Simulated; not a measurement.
The input:

```
crystal:
  lattice:
    - [3.3310190971, 0.0, 0.0]
    - [0.0, 3.3310190971, 0.0]
    - [0.0, 0.0, 3.3310190971]
  atoms:
    - { symbol: Hf, position: [0.0, 0.0, 0.0] }
    - { symbol: Pd, position: [0.5, 0.5, 0.5] }
basis:
  ecutwfc: 420
kpoints:
  mp_grid: { grid: [12, 12, 12] }
  band_path:
    path:
      - [[0.0, 0.0, 0.0], [0.0, 0.5, 0.0], [0.5, 0.5, 0.0], [0.0, 0.0, 0.0], [0.5, 0.5, 0.5], [0.0, 0.5, 0.0]]
      - [[0.5, 0.5, 0.5], [0.5, 0.5, 0.0]]
    npoints: 14
hamiltonian:
  xc: pbe
scf:
  occupations: { method: gaussian, width: 0.1 }
  n_extra_bands: 6
output:
  forces: true
  stress: true
  eigenvalues: true
  populations: true
  dos: { projected: true, de: 0.02, nscf_kmesh: { grid: [18, 18, 18] } }
  bader: true
  write_density: true
  write_potential: true
  elf: true
  volumetric_format: npy
```

Command:
```bash
dft run input.yaml --threads 1 --pin off --max-ram 2560MiB --backend cpu --events-out ev --progress --plain --runs-dir out
```

Predict the main features of the band structure and density of states. The path is Γ–X–M–Γ–R–X|R–M.

A metal: 2 bands cross the Fermi level along this path. Bands cross the Fermi level on every line of the path. At Γ the nearest levels lie 3.20 eV below and 0.73 eV above the Fermi level. The density of states at the Fermi level is about 1.9 per eV and cell (mean within 0.25 eV), or 0.93 per atom.

Spin-orbit coupling is left out, which matters for Hf.

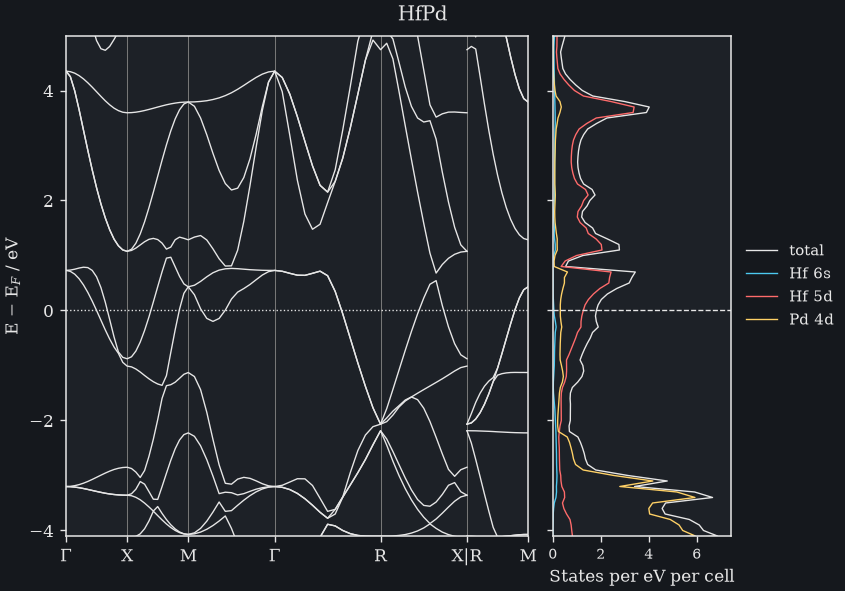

Band structure and density of states. Energies are counted from the Fermi level. The partial curves are projected on Löwdin-orthogonalised atomic shells.

Cost: the PBE single point behind this (2 atoms in its input) took 20 s of wall time on one thread of Intel Xeon Platinum 8375C (Ice Lake), with a peak memory of 0.43 GiB. The host was shared, and the program was a development build.
